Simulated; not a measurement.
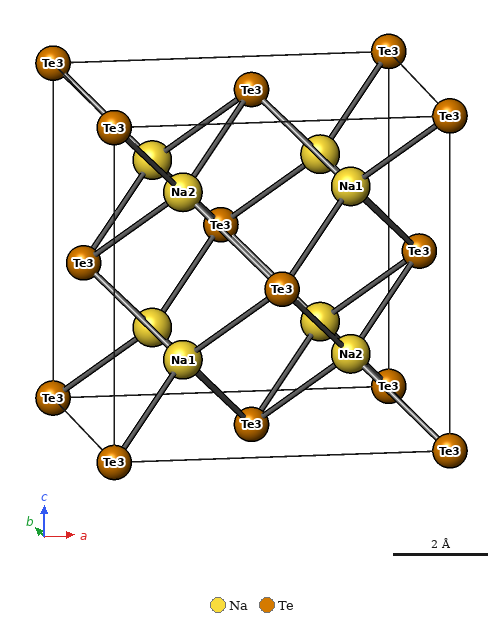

Figure 1. The input geometry (ball-and-stick view of the cell 4 times as large as that of the calculation, set on its symmetry axes, seen slightly off an axis; atoms are numbered from 1 in the order of the input). Near neighbours in the crystal (not all of them lie inside the picture): Na has 4 Te at 3.15 Å; Te has 8 Na at 3.15 Å.

Run report: Na2Te, band-structure calculation (part 1 of 2)

System: Na2Te (Fm-3m, 3 atoms in the cell).
Method: DFT, PBE with spin-orbit coupling, plane waves, PAW.

The structure derives from an entry of the Crystallography Open Database. The geometry comes from this level: r2SCAN. Figures and captions count atoms from 1; the log counts them from 0 in places.

Output
```
scf.n_extra_bands = 8 over 34 filled bands (N_el = 34.0): the run solves 42 bands
Engine: dft, x86_64-unknown-linux-gnu
Pseudopotentials: kind: paw_fr
Pseudopotential: Na, paw_fr, valence charge 9, recommended cutoff 420 eV (normal), Na.paw#standard-fr
Pseudopotential: Te, paw_fr, valence charge 16, recommended cutoff 420 eV (normal), Te.paw#standard-fr
Functional definition: PBE
  parameter kappa = 0.804
  parameter beta = 0.06672455060314922
  exchange = pbe_x(kappa = kappa, mu = beta*pi^2/3)
  correlation = pbe_c(beta = beta)
non-collinear run that drives no moment, with spin-orbit: no starting moment large enough to seed its density (crystal.atoms[].spin), no starting occupations that ask for one, no magnetisation constraint and no magnetic field, so the semilocal B_xc is pinned to zero
Crystal: 3 atoms, lattice volume = 96.384 Å³
Basis set: ecut = 420 eV, 1893 PW (Γ), exchange–correlation on 72×72×72 points (8 copies of the dense FFT grid, shifted against one another)
Bands: 42, of which v1, the nominal top of the filled ones, is band 34 counted from 1 (33 counted from 0)
Symmetry: 48 space group operations + 48 with time reversal
Magnetic group: BNS 225.117 (UNI 1619), of the structure as read, at distance tolerance 4.6e-5 Å
k-points: 16 of 216
Projection manifold: j_resolved (fully-relativistic pseudo-atomic orbitals)
Non-local potential: Na, projectors of the file, l = 0: 3, l = 1: 4, l = 2: 2
Non-local potential: Te, projectors of the file, l = 0: 2, l = 1: 4, l = 2: 4, l = 3: 4
PAW form: soft (Blöchl's): semilocal exchange-correlation on the pseudo side does not see the compensation charge
PAW one-centre angular grid: Na, 110 points (default); XC on 185 of its mesh's 2595 points in the sphere
PAW one-centre angular grid: Te, 590 points (default); XC on 64 Gauss nodes
Initial density: superposition of atomic densities (chi_scale 0.1, normalization cell, long waves kept (reshape's long-wave potential 0.00 eV rms))
Initial wavefunctions: pseudopotential atomic-orbital guess
Functional: x = pbe(κ = 0.804, μ = 0.2195149727645171), c = pbe(β = 0.06672455060314922)
SCF iter   1: F=—  HF=-9958.971268 eV  |F-HF|=—  |Δ(HF+E_count)|=         —  Δρ=3.98e-2  dr2=1.43e0  dr2_m=0.00e0 (ungated)  ethr=3.10e-3  |M|=0.00e0 ∫|m|=0.00e0 μB  |m|>n=0.0e0 m-floor=0.0e0 τ_xc=0.0e0  β_m=0.30  ⟨swp⟩=8.1  Hψ=1574  notcnv=0  defer=68
preconditioner: auto → none  [insulator: Δε(μ)=1.286 eV  Ē_g=8.649 eV  n_scr=14 (ndim 8)  ℏωp=10.7 eV  f_vac=0.042  ε∞_Penn≈2.5]
SCF iter   2: F=—  HF=-9958.454226 eV  |F-HF|=—  |Δ(HF+E_count)|=   5.17e-1  Δρ=1.99e-2  dr2=3.34e-1  dr2_m=0.00e0 (ungated)  ethr=3.10e-3  |M|=0.00e0 ∫|m|=0.00e0 μB  |m|>n=0.0e0 m-floor=0.0e0 τ_xc=0.0e0  β_m=0.41  ⟨swp⟩=4.2  Hψ=718  notcnv=0  defer=62
SCF iter   3: F=—  HF=-9958.354568 eV  |F-HF|=—  |Δ(HF+E_count)|=   9.97e-2  Δρ=5.09e-3  dr2=2.95e-2  dr2_m=0.00e0 (ungated)  ethr=9.83e-4  |M|=0.00e0 ∫|m|=0.00e0 μB  |m|>n=0.0e0 m-floor=0.0e0 τ_xc=0.0e0  β_m=0.59  ⟨swp⟩=2.8  Hψ=518  notcnv=0  defer=68
SCF iter   4: F=—  HF=-9958.357399 eV  |F-HF|=—  |Δ(HF+E_count)|=   2.83e-3  Δρ=7.84e-4  dr2=9.21e-4  dr2_m=0.00e0 (ungated)  ethr=8.67e-5  |M|=0.00e0 ∫|m|=0.00e0 μB  |m|>n=0.0e0 m-floor=0.0e0 τ_xc=0.0e0  β_m=0.58  ⟨swp⟩=4.4  Hψ=476  notcnv=0  defer=70
SCF iter   5: F=—  HF=-9958.357760 eV  |F-HF|=—  |Δ(HF+E_count)|=   3.61e-4  Δρ=1.94e-4  dr2=2.85e-5  dr2_m=0.00e0 (ungated)  ethr=2.71e-6  |M|=0.00e0 ∫|m|=0.00e0 μB  |m|>n=0.0e0 m-floor=0.0e0 τ_xc=0.0e0  β_m=0.79  ⟨swp⟩=3.5  Hψ=441  notcnv=0  defer=68
SCF iter   6: F=—  HF=-9958.357787 eV  |F-HF|=—  |Δ(HF+E_count)|=   2.70e-5  Δρ=2.53e-5  dr2=1.53e-6  dr2_m=0.00e0 (ungated)  ethr=8.39e-8  |M|=0.00e0 ∫|m|=0.00e0 μB  |m|>n=0.0e0 m-floor=0.0e0 τ_xc=0.0e0  β_m=0.79  ⟨swp⟩=2.9  Hψ=501  notcnv=0  defer=66
SCF iter   7: F=-9958.357787 eV  HF=-9958.357787 eV  |F-HF|=7.06e-9  |Δ(HF+E_count)|=   4.81e-7  Δρ=2.51e-6  dr2=3.59e-9  dr2_m=0.00e0 (ungated)  ethr=2.94e-10  |M|=0.00e0 ∫|m|=0.00e0 μB  |m|>n=0.0e0 m-floor=0.0e0 τ_xc=0.0e0  ⟨swp⟩=21.4  Hψ=3568  notcnv=0
SCF 1 converged in 7 iterations: F = -9958.357787 eV  dr2 = 3.59e-9
  greatest PAW one-centre occupation: 0.999 electrons in one spin orbital (limit 2), on the Na atom at site 1 (counted from 0), in its partial waves of l = 0
NSCF: frozen V_eff on 6 k-points
SCF converged after 7 iterations
Magnetization: |M| = 0.0000 μB,  M = (+0.0000, +0.0000, +0.0000) μB
Absolute magnetization: 0.0000 μB (∫|m|)
  site 0: m = (+0.0000, +0.0000, +0.0000) μB, |m| = 0.0000 μB  (R = 1.30 Å)
  site 1: m = (+0.0000, +0.0000, +0.0000) μB, |m| = 0.0000 μB  (R = 1.30 Å)
  site 2: m = (+0.0000, +0.0000, +0.0000) μB, |m| = 0.0000 μB  (R = 1.30 Å)
Free energy (F): -9958.357787 eV
Harris-Foulkes:  -9958.357787 eV  (|F-HF|=7.06e-9)
Internal energy: -9958.357787 eV  (E = F + TS)
E sigma→0 (E₀):  -9958.357787 eV
Fermi energy:    3.081664 eV
--- Per-component energies (eV) ---
  E_band       = -751.429122
  E_kinetic    = 423.159542
  E_local      = -4330.128926  (includes V_loc(G=0)·N_el)
  E_nonlocal   = -78.898219
  E_hartree    = 1950.506225
  E_xc         = -203.131844
  E_vxc        = -205.450053  (∫ρ·V_xc dr)
  E_paw        = -5192.436613  (= ΣΔE_a)
  E_vpaw       = -461.125384  (= ΣTr[D̂ρ^β])
  E_aug_tail   = -0.000300  (compensation charges beyond the density's cutoff)
  E_ewald      = -2527.427651
  E_smearing   = -0.000000  (= −TS)
  E_closure    = 0.000000  (closes the sum)
  Σ components = -9958.357787   (vs F -9958.357787, Δ=0.00e0)
--- Forces (eV/Å), atoms counted from 1 ---
  atom   1  Na    -0.00000000     0.00000000     0.00000000
  atom   2  Na    -0.00000000     0.00000000     0.00000000
  atom   3  Te     0.00000000     0.00000000     0.00000000
  max |Σ_I F_I| component: 2.20e-17 eV/Å
--- Stress (GPa, compression-positive) ---
        0.454834       0.000000      -0.000000
       -0.000000       0.454834      -0.000000
       -0.000000       0.000000       0.454834
  P = ⅓ Tr σ = 0.4548 GPa (4.548 kbar)
--- Band table (eV; the first three rows and the last of 16) ---
  k-point 0: bands = ["-48.2122", "-48.2122", "-48.2094", "-48.2094", "-32.5806", "-32.5806", "-32.5806", "-32.5806", "-31.1188", "-31.1188", "-31.1150", "-31.1150", "-31.1150", "-31.1150", "-20.2603", "-20.2603", "-20.2414", "-20.2414", "-20.0822", "-20.0822", "-20.0822", "-20.0822", "-20.0628", "-20.0628", "-20.0628", "-20.0628", "-6.3171", "-6.3171", "2.3246", "2.3246", "3.0817", "3.0817", "3.0817", "3.0817", "4.9309", "4.9309", "8.5876", "8.5876", "8.5876", "8.5876", "8.5938", "8.5938"]
  k-point 1: bands = ["-48.2120", "-48.2120", "-48.2096", "-48.2096", "-32.5806", "-32.5806", "-32.5805", "-32.5805", "-31.1188", "-31.1188", "-31.1150", "-31.1150", "-31.1149", "-31.1149", "-20.2592", "-20.2592", "-20.2429", "-20.2429", "-20.0813", "-20.0813", "-20.0810", "-20.0810", "-20.0644", "-20.0644", "-20.0642", "-20.0642", "-6.2621", "-6.2621", "1.9904", "1.9904", "2.6975", "2.6975", "3.0255", "3.0255", "5.6691", "5.6691", "8.3917", "8.3917", "8.7487", "8.7487", "8.7537", "8.7537"]
  k-point 2: bands = ["-48.2115", "-48.2115", "-48.2101", "-48.2101", "-32.5805", "-32.5805", "-32.5805", "-32.5805", "-31.1187", "-31.1187", "-31.1149", "-31.1149", "-31.1149", "-31.1149", "-20.2562", "-20.2562", "-20.2467", "-20.2467", "-20.0784", "-20.0784", "-20.0776", "-20.0776", "-20.0686", "-20.0686", "-20.0679", "-20.0679", "-6.1464", "-6.1464", "1.2793", "1.2793", "2.4915", "2.4915", "2.9219", "2.9219", "6.2894", "6.2894", "8.5177", "8.5177", "8.5267", "8.5267", "8.6446", "8.6446"]
  k-point 15: bands = ["-48.2110", "-48.2110", "-48.2106", "-48.2106", "-32.5805", "-32.5805", "-32.5805", "-32.5805", "-31.1187", "-31.1187", "-31.1149", "-31.1149", "-31.1149", "-31.1149", "-20.2543", "-20.2543", "-20.2512", "-20.2512", "-20.0838", "-20.0838", "-20.0802", "-20.0802", "-20.0659", "-20.0659", "-20.0627", "-20.0627", "-6.0097", "-6.0097", "1.2564", "1.2564", "1.8929", "1.8929", "2.2475", "2.2475", "6.5851", "6.5851", "7.7565", "7.7565", "9.1722", "9.1722", "9.4801", "9.4801"]
```

File rho_z.tsv
```
# z_ang	rho[e/angstrom^3]	m_x[e/angstrom^3]	m_y[e/angstrom^3]	m_z[e/angstrom^3]	m_norm[e/angstrom^3]
# format = dft-planar-average/11
# lattice	0.000000000	3.639075741	3.639075741
# lattice	3.639075741	0.000000000	3.639075741
# lattice	3.639075741	3.639075741	0.000000000
# sites	3
# site	11	1.819537871	1.819537871	1.819537871
# site	11	5.458613612	5.458613612	5.458613612
# site	52	0.000000000	0.000000000	0.000000000
0.000000	6.859490e-1	0.000000e0	0.000000e0	0.000000e0	0.000000e0
0.142956	6.553067e-1	0.000000e0	0.000000e0	0.000000e0	0.000000e0
0.285913	5.733794e-1	0.000000e0	0.000000e0	0.000000e0	0.000000e0
0.428869	4.671870e-1	0.000000e0	0.000000e0	0.000000e0	0.000000e0
0.571826	3.783349e-1	0.000000e0	0.000000e0	0.000000e0	0.000000e0
0.714782	3.497107e-1	0.000000e0	0.000000e0	0.000000e0	0.000000e0
0.857738	3.945772e-1	0.000000e0	0.000000e0	0.000000e0	0.000000e0
1.000695	4.819110e-1	0.000000e0	0.000000e0	0.000000e0	0.000000e0
1.143651	5.568035e-1	0.000000e0	0.000000e0	0.000000e0	0.000000e0
1.286608	5.750565e-1	0.000000e0	0.000000e0	0.000000e0	0.000000e0
1.429564	5.215565e-1	0.000000e0	0.000000e0	0.000000e0	0.000000e0
1.572520	4.095179e-1	0.000000e0	0.000000e0	0.000000e0	0.000000e0
1.715477	2.742276e-1	0.000000e0	0.000000e0	0.000000e0	0.000000e0
1.858433	1.573849e-1	0.000000e0	0.000000e0	0.000000e0	0.000000e0
2.001390	8.385592e-2	0.000000e0	0.000000e0	0.000000e0	0.000000e0
2.144346	4.972128e-2	0.000000e0	0.000000e0	0.000000e0	0.000000e0
2.287302	3.556289e-2	0.000000e0	0.000000e0	0.000000e0	0.000000e0
2.430259	2.901694e-2	0.000000e0	0.000000e0	0.000000e0	0.000000e0
2.573215	2.708110e-2	0.000000e0	0.000000e0	0.000000e0	0.000000e0
2.716172	2.901694e-2	0.000000e0	0.000000e0	0.000000e0	0.000000e0
2.859128	3.556289e-2	0.000000e0	0.000000e0	0.000000e0	0.000000e0
3.002084	4.972128e-2	0.000000e0	0.000000e0	0.000000e0	0.000000e0
3.145041	8.385592e-2	0.000000e0	0.000000e0	0.000000e0	0.000000e0
3.287997	1.573849e-1	0.000000e0	0.000000e0	0.000000e0	0.000000e0
3.430954	2.742276e-1	0.000000e0	0.000000e0	0.000000e0	0.000000e0
3.573910	4.095179e-1	0.000000e0	0.000000e0	0.000000e0	0.000000e0
3.716866	5.215565e-1	0.000000e0	0.000000e0	0.000000e0	0.000000e0
3.859823	5.750565e-1	0.000000e0	0.000000e0	0.000000e0	0.000000e0
4.002779	5.568035e-1	0.000000e0	0.000000e0	0.000000e0	0.000000e0
4.145735	4.819110e-1	0.000000e0	0.000000e0	0.000000e0	0.000000e0
4.288692	3.945772e-1	0.000000e0	0.000000e0	0.000000e0	0.000000e0
4.431648	3.497107e-1	0.000000e0	0.000000e0	0.000000e0	0.000000e0
4.574605	3.783349e-1	0.000000e0	0.000000e0	0.000000e0	0.000000e0
4.717561	4.671870e-1	0.000000e0	0.000000e0	0.000000e0	0.000000e0
4.860517	5.733794e-1	0.000000e0	0.000000e0	0.000000e0	0.000000e0
5.003474	6.553067e-1	0.000000e0	0.000000e0	0.000000e0	0.000000e0
```

Run time: the run behind this (3 atoms in its input) took 8.4 s of wall time on 2 threads of Intel Xeon Platinum 8488C (Sapphire Rapids). Command: `dft run input.yaml --threads 2 --pin off --max-ram 2211MiB --backend cpu --events-out ev --progress --plain --runs-dir out`. The host was shared with other jobs. The program was a development build.
